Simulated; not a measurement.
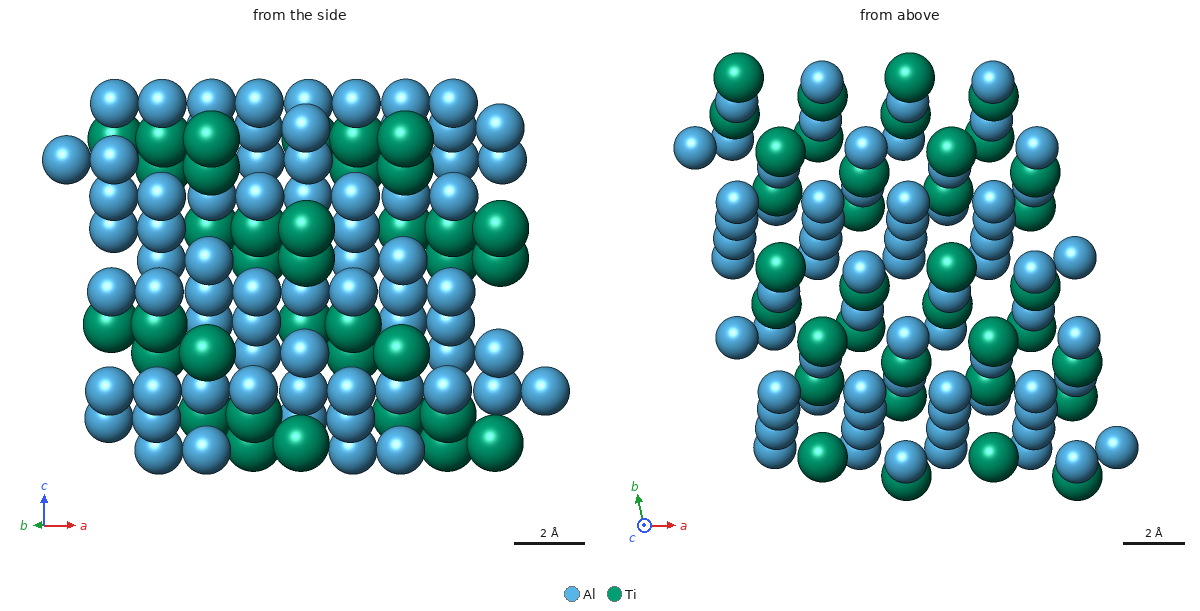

A spheres-only picture of a periodic slab, seen from the side and from above. The surface normal points up in side views; the vacuum is left out. 2×2 cells are drawn in the plane, with atoms at the edges repeated.

The cell holds 8 Ti, 16 Al. The slab was cut from bulk TiAl2 (Cmmm).

> What is exposed at the top and at the bottom?

The top face ends in Al, the bottom face in Al and Ti. The faces differ, so the slab can carry a dipole.

> What is the slab's thickness, atom centre to atom centre?

About 10 Å from the lowest to the highest atom.

> What layers make up the slab, from top to bottom?

Twelve planes: Al / TiAl / TiAl / Al / TiAl / TiAl / Al / TiAl / TiAl / Al / TiAl / TiAl.

> Give the Miller indices of the face.

(1 1 1).

Computational set-up: DFT PBE, scalar-relativistic, plane waves, PAW, wavefunction cutoff 420 eV, a 7×6×1 k-point mesh, Gaussian smearing of 0.1 eV, no spin polarisation.

> Predict the work functions of both surfaces.

4.14 eV at the top and 4.10 eV at the bottom.

The structure was taken from a structure based on an entry of the Crystallography Open Database, from which, or from its relaxed cell, a slab was cut. The atoms were relaxed in a fixed cell with DFT PBE, scalar-relativistic, plane waves, PAW.

The PBE relaxation behind this (24 atoms in its input) took 4.2 min on 2 threads of Intel Xeon 6975P-C (Granite Rapids), with a peak memory of 2.3 GiB. Launch command: `dft run input.yaml --threads 2 --pin off --max-ram 5120MiB --backend cpu --events-out ev --progress --plain --runs-dir out`. The host was shared, and the program was a development build.
